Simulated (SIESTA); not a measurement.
## Energy of WSeS along an even scaling of the cell

System: WSeS (P-3m1, 6 atoms in the cell).
Method: Kohn-Sham DFT of a periodic cell, PBEsol, PseudoDojo 0.4 standard, converted to PSML, no spin polarisation (SIESTA 5.4.2).

The 7 runs differ only in the geometry, by an even scaling of the cell at fixed fractional positions. The structure derives from a Materials Project entry.

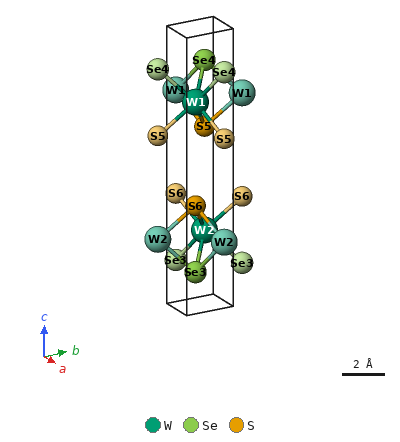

Figure 1. The structure of run 4 (ball-and-stick view of the cell of the calculation, seen slightly off an axis; neighbours outside the cell are drawn fainter; atoms are numbered from 1 in the order of the input). An atom can appear more than once, as a periodic image.

### Input of run 4
```
SystemName                      WSeS
SystemLabel                     WSeS
NumberOfSpecies                 3
NumberOfAtoms                   6
%block ChemicalSpeciesLabel
  1  74 W
  2  34 Se
  3  16 S
%endblock ChemicalSpeciesLabel

LatticeConstant                 1.0 Ang
%block LatticeVectors
     3.2481130316     0.0000000000     0.0000000000
    -1.6240565158     2.8129483997     0.0000000000
     0.0000000000     0.0000000000    13.4587627587
%endblock LatticeVectors
AtomicCoordinatesFormat         Fractional
%block AtomicCoordinatesAndAtomicSpecies
     0.6666666667     0.3333333333     0.7431533600  1  W
     0.3333333333     0.6666666667     0.2568466400  1  W
     0.6666666667     0.3333333333     0.1307241100  2  Se
     0.3333333333     0.6666666667     0.8692758900  2  Se
     0.3333333333     0.6666666667     0.6297620700  3  S
     0.6666666667     0.3333333333     0.3702379300  3  S
%endblock AtomicCoordinatesAndAtomicSpecies

%block kgrid.MonkhorstPack
    9   0   0  0.0
    0   9   0  0.0
    0   0   2  0.0
%endblock kgrid.MonkhorstPack
XC.Functional                   GGA
XC.Authors                      PBEsol
PAO.BasisSize                   DZP
PAO.EnergyShift                 0.003 Ry
Mesh.Cutoff                     800 Ry
OccupationFunction              FD
ElectronicTemperature           0.05 eV
MaxSCFIterations                120
SCF.MustConverge                false
SCF.Mixer.Method                Pulay
SCF.Mixer.Weight                0.25
SCF.Mixer.History               8
SCF.DM.Tolerance                5.0e-05
SCF.H.Tolerance                 1.0e-03 eV
WriteForces                     true
Charge.Mulliken                 end
Charge.Hirshfeld                end
Charge.Voronoi                  end
SaveRho                         true
SaveElectrostaticPotential      true
%block PAO.Basis
  W 5
  n=5 0 2
    3.045 0.000
  n=6 0 2
    7.595 0.000
  n=5 1 2
    3.655 0.000
  n=6 1 1
    7.595
  n=5 2 2
    6.615 0.000
  Se 4
  n=4 0 2
    5.129 0.000
  n=4 1 2
    6.708 0.000
  n=3 2 2
    2.662 0.000
  n=4 2 1
    6.708
%endblock PAO.Basis
```

Command:
```bash
siesta < WSeS.fdf > WSeS.out 2>&1
```

Run 5 has the same physical settings and fractional positions; its lattice vectors (Å) are:
```
   3.269624    0.000000    0.000000
  -1.634812    2.831578    0.000000
   0.000000    0.000000   13.547896
```

### Results, with one run withheld

```csv
run,volume per atom (Å³),"free energy per atom, from the lowest run given (meV)",pressure (GPa),gap on the mesh (eV)
1,19.265,49.09,11.98,1.23
2,19.675,23.54,8.08,1.21
3,20.085,7.54,4.54,1.19
4,20.495,0.00,1.40,1.18
5,20.905,?,?,?
6,21.315,7.26,−4.02,1.14
7,21.725,20.46,−6.26,1.12
```

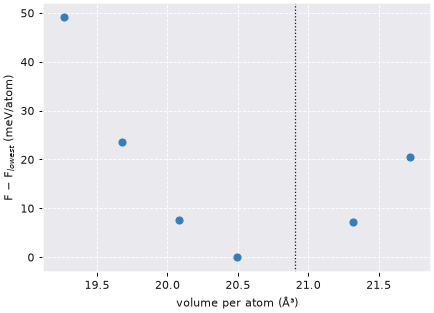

Figure 2. Free energy per atom of the runs given; the dotted line marks run 5.

Estimate the energy of run 5 from the others.

A cubic polynomial in V^(−2/3) (the Birch–Murnaghan form), fitted to the 6 runs given, misses them by at most 0.03 meV per atom. With x = V^(−2/3) − 0.13396 Å⁻², it reads F = 1.107 + 3008.6 x + 1.1907e+06 x² + 1.9793e+06 x³ (meV per atom). At run 5 it gives 0.20 meV per atom, and the run itself gives 0.20. The slope of the fit gives a pressure −dF/dV of −1.46 GPa there, and the run prints −1.43 GPa. The fit has its minimum at 20.689 Å³ per atom, where V d²F/dV² gives 143 GPa. Cell shape and fractional positions are held, so this is the stiffness under even scaling; the relaxed bulk modulus wasn't computed and can be far lower in a crystal of layers, chains or molecules like this one. The gap on the mesh goes, without turning, from 1.23 eV in run 1 to 1.12 eV in run 7; run 5 has 1.16 eV. These are gaps of this functional on this mesh, which can miss the band edges; they aren't the measured gap.

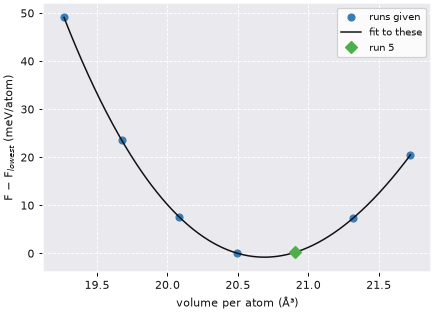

Figure 3. The fit and the withheld run.

### Some lines of the output (run 5)
```
[...]
outcell: Cell volume (Ang**3)        :    125.4291
stepf: Fermi-Dirac step function
siesta: Etot    =    -11309.341163
siesta: FreeEng =    -11309.341163
        iscf     Eharris(eV)        E_KS(eV)     FreeEng(eV)     dDmax    Ef(eV) dHmax(eV)
siesta: E_KS(eV) =           -11319.1297
siesta: E_KS - E_eggbox =    -11319.1297
siesta: Etot    =    -11319.129731
siesta: FreeEng =    -11319.129731
siesta:         Fermi =      -4.147924
siesta: Cell volume =        125.429072 Ang**3
    Orbital volume contribution        =           4.813689 eV
```

Notes: Points of doubt noted for this run: mulliken charges of long orbitals. Spin–orbit coupling is left out, which matters for W. With a small basis of atomic orbitals these values can differ much from converged plane-wave results.

Cost: 7 timed runs behind this (PBEsol single point; inputs of 6 atoms) took 62 to 65 s of wall time each (median 64 s), on one thread of AMD EPYC 9R45 (Zen 5). The hosts were shared, so the times are rough.
